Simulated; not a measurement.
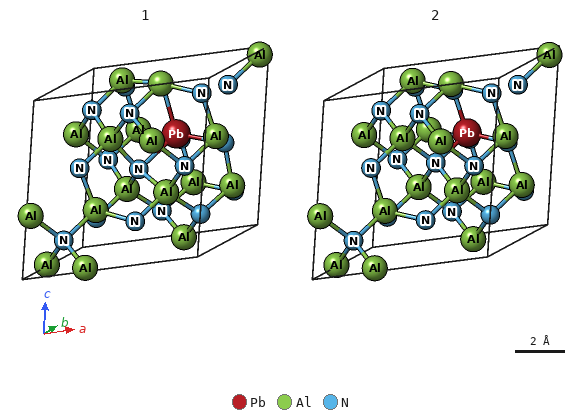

Two geometries of a defect cell of composition Al$_{17}$PbN$_{18}$, drawn at one scale. One is the start of a relaxation, the other its converged end. A ball-and-stick model of the cell of the calculation (origin shifted), seen slightly off an axis.

Method: DFT PBEsol, scalar-relativistic, plane waves, PAW. Set-up: plane-wave cutoff 420 eV; k-point mesh 2 × 2 × 2; occupations gaussian; smearing width 0.02 eV; mesh shifted by (0.5, 0.5, 0.5); collinear spin; atoms relaxed in a fixed cell; force threshold 0.03 eV/Å; at most 40 steps.

Q: Which one is relaxed?

A: Structure 1 is the relaxed one. Over 5 geometry steps the energy falls by 4.351 eV per cell of the calculation. The largest force component goes from 7.3 to 0.018 eV/Å. The atom that moves furthest is an N atom (0.42 Å along [−1 −1 −1]). By element the largest moves are N 0.42 Å, Al 0.10 Å, Pb 0.06 Å. The lattice vectors keep their values. Among the contacts that change: N–Pb 1.904 → 2.267 Å, N–Pb 1.892 → 2.199 Å, Al–N 1.892 → 1.834 Å, Al–N 1.904 → 1.855 Å. Bond angles that change, for instance: N–Al–N 108.1° → 97.8°, Pb–N–Al 108.1° → 98.1°, Pb–N–Al 110.8° → 101.4°. The run took 42 s on 8 threads of Arm Neoverse V1, with other jobs on the host, peak memory 1.1 GiB.

Limits of the set-up: the periodic images lie only 7.3 Å apart, so the values are limited by the cell's size.
